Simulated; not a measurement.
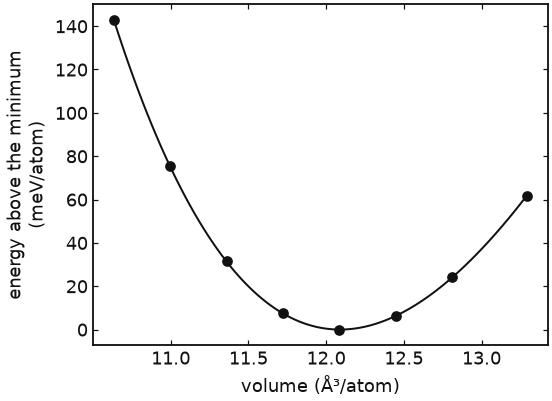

The figure shows the energy above the minimum against volume for SnO₂, space group P4_2/mnm (No. 136).

Cell as given: a = 5.736 Å, b = 5.736 Å, c = 5.736 Å, α = 112.16°, β = 108.14°, γ = 108.14°; 12 atoms.

How it was computed, with an electronic-structure code: third-order Birch-Murnaghan fit to density functional energies at scaled volumes of the given relaxed cell, shape and atoms relaxed at each volume; energies count from the fitted minimum; plane waves with PAW datasets, Γ-centred k mesh. Level: r2SCAN, no spin polarisation.

wave cutoff 500 eV; k mesh 6×6×6; occupations Gaussian; smearing width 0.02 eV.

This calculation gives: equilibrium volume 12.09 Å³/atom and bulk modulus 201 GPa.

Now the level changes from r2SCAN to LDA. The second calculation uses wave cutoff 420.0 eV. How do these quantities change?

The equilibrium volume falls from 12.09 to 11.86 Å³/atom (−1.9 %) and the bulk modulus hardly changes (201 and 202 GPa).

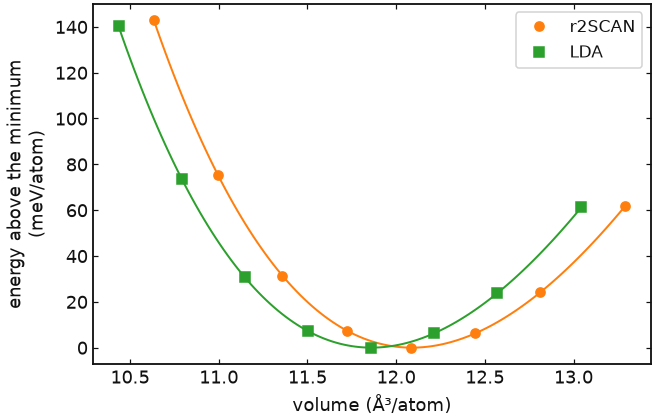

The two results together.

For r2SCAN, limits of the calculation: structure snapped to symmetry.

For LDA, limits of the calculation: a crossing between the sampled k points may be missed; structure snapped to symmetry.

V0 and the bulk modulus come from third-order Birch–Murnaghan fits.

Wall-clock times with 12 atoms in the input, where recorded: LDA fixed-volume relaxation (7 runs), 25 s to 4 min each; LDA cell relaxation, 67 s; r2SCAN fixed-volume relaxation (7 runs), 67 s to 2.1 min each; r2SCAN cell relaxation, 2.2 min. They ran on 2 threads of various AMD EPYC and Arm Neoverse processors. The times give a sense of scale, and aren't a controlled comparison. The hosts were shared, and the program was a development build.
